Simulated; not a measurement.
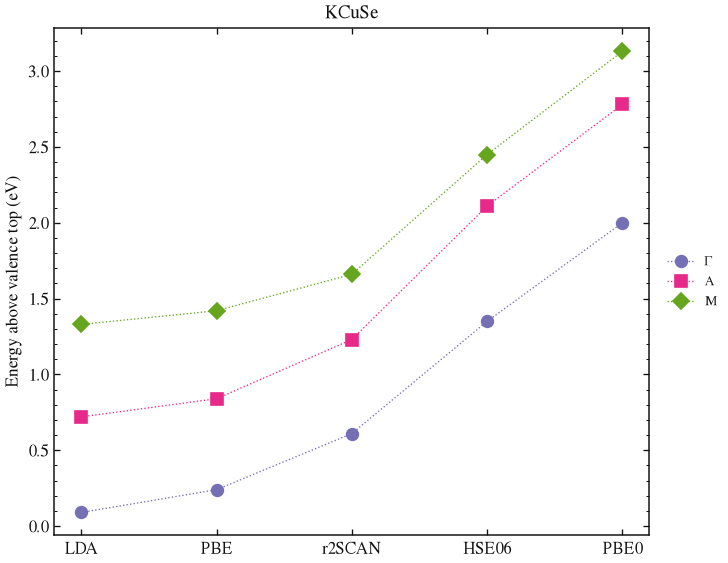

Lowest conduction level at each named k point, counted from the valence-band top at Γ, by several methods on one cell of KCuSe, space group P6_3/mmc, 6 atoms in the cell, relaxed with r2SCAN; a = 4.156 Å, c = 9.647 Å (hexagonal axes). All runs are without spin-orbit coupling and carry no moments.

> Does HSE06 shift these levels rigidly from PBE?

The shifts are +1.11 eV at Γ, +1.27 eV at A and +1.03 eV at M, and at points that aren't plotted +1.02 eV (L), +1.08 eV (K) and +1.05 eV (H): over the named points that both runs hold, a spread of 0.25 eV on a mean of 1.09 eV, so one shift describes them only roughly.

> How do the methods rank at Γ?

From low to high: LDA 0.09, PBE 0.24, r2SCAN 0.61, HSE06 1.35, PBE0 2.00 eV.

> Do the methods agree on which of these conduction levels is lowest?

Yes: all put it at Γ.

```csv
method,program,Γ (eV),A (eV),M (eV)
LDA,unnamed code,0.09,0.72,1.33
PBE,unnamed code,0.24,0.84,1.42
r2SCAN,unnamed code,0.61,1.23,1.66
HSE06,unnamed code,1.35,2.11,2.45
PBE0,unnamed code,2.00,2.78,3.13
```

Settings. LDA: built-in PAW set, 12×12×4 k mesh, 420 eV cutoff, fixed occupations. PBE: built-in PAW set, 12×12×4 k mesh, 420 eV cutoff, Fermi-Dirac smearing of 0.02 eV. r2SCAN: built-in PAW set, 12×12×4 k mesh, 500 eV cutoff, fixed occupations. HSE06: built-in PAW set, 6×6×2 k mesh, 420 eV cutoff, fixed occupations. PBE0: built-in PAW set, 6×6×2 k mesh, 420 eV cutoff, fixed occupations.

Spin-orbit coupling is left out, which matters for Se. LDA, r2SCAN, HSE06 and PBE0: the PAW data sets were made with another functional. LDA, GGA and most meta-GGA functionals understate gaps. HSE06 and PBE0: the k mesh is thin for exact exchange.

Wall time of the runs with 6 atoms in the input: LDA single point, 12 s on 2 threads; PBE band structure, 20 s on 2 threads; r2SCAN single point, 25 s on 2 threads; HSE06 single point, 74 s on one NVIDIA H100 GPU, with 2 threads; PBE0 single point, 2.1 min on one NVIDIA H100 GPU, with 2 threads. They ran on 2 threads of AMD EPYC 7R13 (Zen 3), plus one NVIDIA H100 GPU for 2 of the runs. The times give a sense of scale, and aren't a controlled comparison. The hosts were shared, so the times are rough. The program was a development build.
